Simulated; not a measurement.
The coordinates of a crystal:

```cif
data_structure
_symmetry_space_group_name_H-M 'P 1'
_symmetry_Int_Tables_number 1
_cell_length_a 7.0211
_cell_length_b 7.0211
_cell_length_c 3.4500
_cell_angle_alpha 90.000
_cell_angle_beta 90.000
_cell_angle_gamma 90.000
_cell_volume 170.07
loop_
_atom_site_label
_atom_site_type_symbol
_atom_site_fract_x
_atom_site_fract_y
_atom_site_fract_z
_atom_site_occupancy
Si1 Si 0.67880 0.67880 0.50000 1
Si2 Si 0.82120 0.82120 0.00000 1
Si3 Si 0.32120 0.67880 0.50000 1
Si4 Si 0.17880 0.82120 0.00000 1
Si5 Si 0.17880 0.17880 0.00000 1
Si6 Si 0.32120 0.32120 0.50000 1
Si7 Si 0.82120 0.17880 0.00000 1
Si8 Si 0.67880 0.32120 0.50000 1
```

### What does this file describe?

The element is silicon. The lattice is body-centred tetragonal and the space group I4/mmm (No. 139). The cell holds eight atoms. Around each Si lie four Si in a distorted tetrahedral arrangement at 2.23 to 2.51 Å. The bonds build a three-dimensional framework.

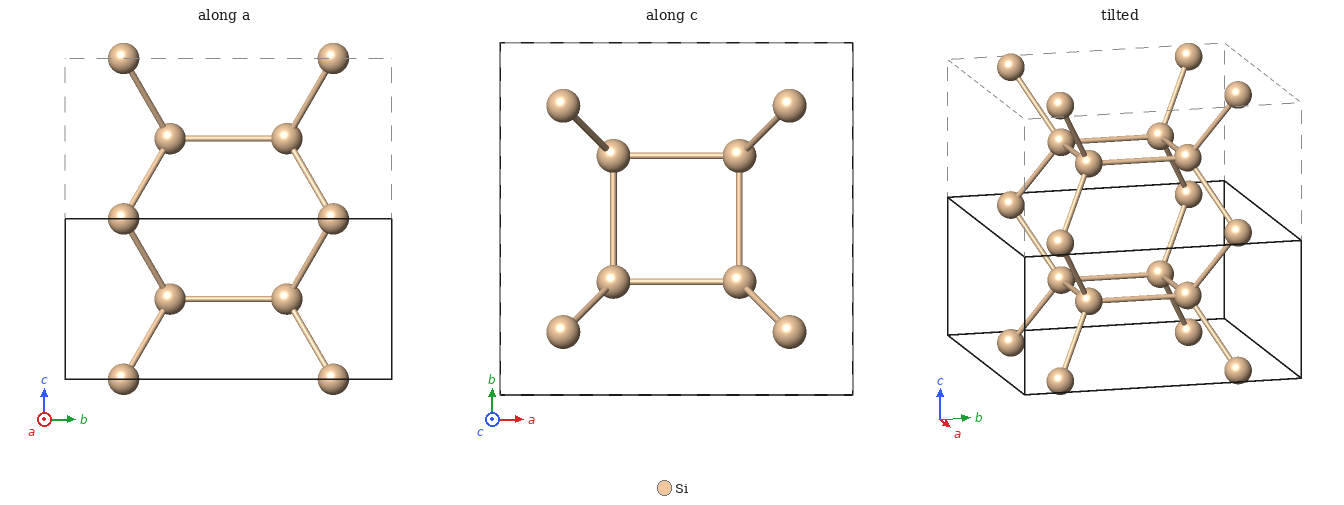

The image is a ball-and-stick drawing of a crystal, viewed along the a axis, along the c axis and slightly off an axis. The drawing covers 1×1×2 cells, and the solid lines enclose one conventional unit cell. Colours: silicon light orange.

The model was built from a structure listed in the Materials Project. The cell was then strained or its atoms displaced on purpose. A calculation with the program used it as input.

At this level of theory the cell isn't at rest (compressed, at 4 GPa and force components up to 1.3 eV/Å), so its distances can differ from those at equilibrium, the more so the softer the solid.

Run time: the PBE single point behind this (4 atoms in its input) took 1.2 s (wall time) on one thread of Arm Neoverse V1, with a peak memory of 0.3 GiB. The command was `dft run input.yaml --threads 1 --pin off --max-ram 2560MiB --backend cpu --events-out ev --progress --plain --runs-dir out`. The host was shared, and the program was a development build.
